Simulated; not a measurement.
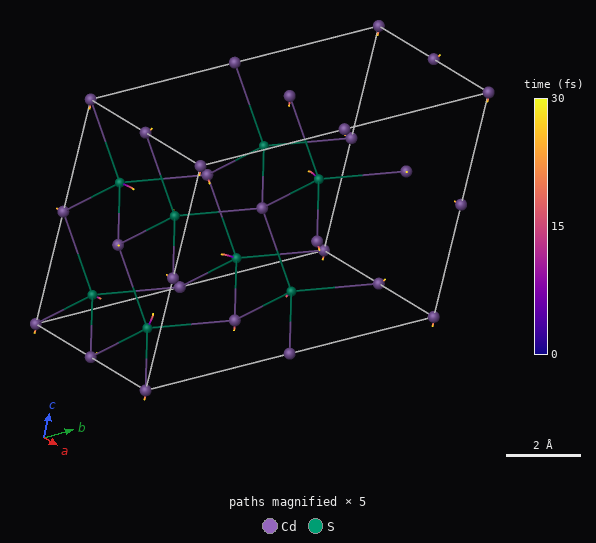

First-principles dynamics of a 16-atom cell of CdS (built on the measured structure type), 30 fs long. Lines trace each atom's path, coloured by time; spheres stand at the starting positions. The excursions are magnified 5 times. Seen slightly off an axis in the reduced simulation cell.

Theory: DFT, r2SCAN, plane waves, PAW. Settings: plane-wave cutoff 500 eV; k-point mesh 2 × 2 × 2; Fermi-Dirac smearing 0.02 eV; Nosé-Hoover thermostat (NVT); set temperature 200 K; time step 1.5 fs.

Question: What do the traces tell about the motion?

Answer: In the second half of the run the atoms are, in the root-mean-square, this far from where they began (common drift taken out): S 0.08 Å, Cd 0.04 Å. The run lasts only 30 fs, too short to tell vibration from diffusion. Over the second half the temperature averages 86 K (spread ±24 K). That is still far from the set 200 K: the thermostat hasn't settled it within this run. The temperature is still falling (161 K in the second quarter, 64 K in the last), so the run isn't equilibrated. The potential energy still changes at the end, so equilibrium isn't shown. The potential energy in the second half lies on average 13.9 meV per atom above the first frame. The conserved quantity stays between 0 and 0.025 meV per atom of its start. A straight-line fit has a slope that amounts to +0.03 meV per atom over 30 fs (0.2 % of the mean kinetic energy), its mean offset in the second half is 0.1 %, and the ripple about the line is under 0.1 % of the kinetic energy's fluctuation. With a drift under 2 % and a ripple under 7 %, the integration is accurate.

The run took 3.3 min on 4 threads of Arm Neoverse V2, with other jobs on the host, peak memory 2.6 GiB.
